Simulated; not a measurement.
System: TaW.

Input file:

```
crystal:
  lattice:
    - [1.5923135646, -2.2758456576, 0.0]
    - [1.5923135646, 2.2758456576, 0.0]
    - [0.0, 0.0, 4.4602909406]
  atoms:
    - { symbol: W, position: [0.5, 0.5, 0.5] }
    - { symbol: Ta, position: [0.0, 0.0, 0.0] }
hamiltonian:
  xc: lda
  pseudopotentials: { kind: paw }
kpoints:
  mp_grid: { grid: [10, 10, 6] }
scf:
  occupations: { method: fermi_dirac, width: 0.05 }
output:
  forces: true
  stress: true
  eigenvalues: true
  write_density: true
  write_potential: true
  elf: true
  volumetric_format: npy
```

Run with:

```sh
dft run input.yaml --threads 2 --pin off --max-ram 5632MiB --backend cpu --events-out ev --progress --plain --runs-dir out
```

Below, planes, directions and counts refer to the conventional cell (a = 3.18 Å, b = 4.55 Å, c = 4.46 Å, α = 90.00°, β = 90.00°, γ = 90.00°).

Space group Cmmm; a cell that goes back to a database of computed crystals (as listed there, or changed since), not necessarily the ambient phase.

Level of theory: Kohn-Sham DFT of a periodic cell, LDA, built-in PAW.

### What will maps of the valence pseudo-density and electron localisation function show?

Ta–W (2.74 Å): ρ is about 0.39 e/Å³ halfway; the ELF is about 0.35 at the midpoint.

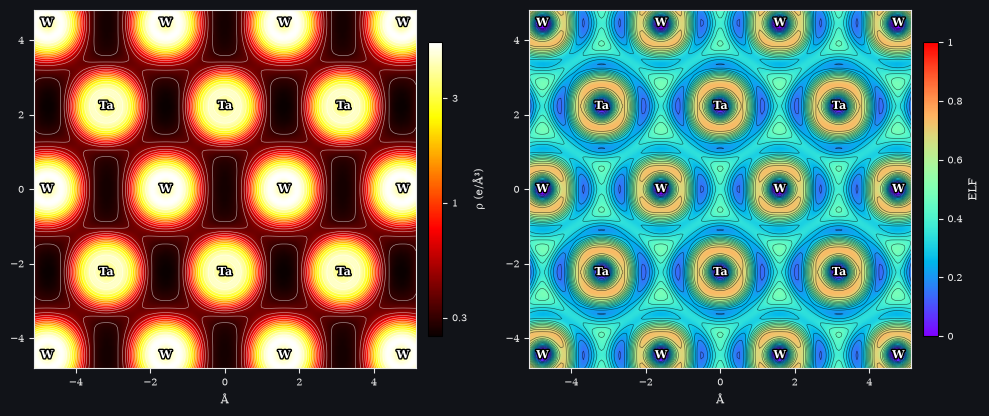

Computed valence pseudo-density and electron localisation function on the (010) plane of the conventional cell, in this order. 

In a PAW calculation such maps are meaningful between the atoms, not at the nuclei.

Run time: the LDA single point behind this (2 atoms in its input) took 2.2 s of wall time on 2 threads of Intel Xeon Platinum 8375C (Ice Lake), with a peak memory of 0.42 GiB. The host was shared, and the program was a development build.
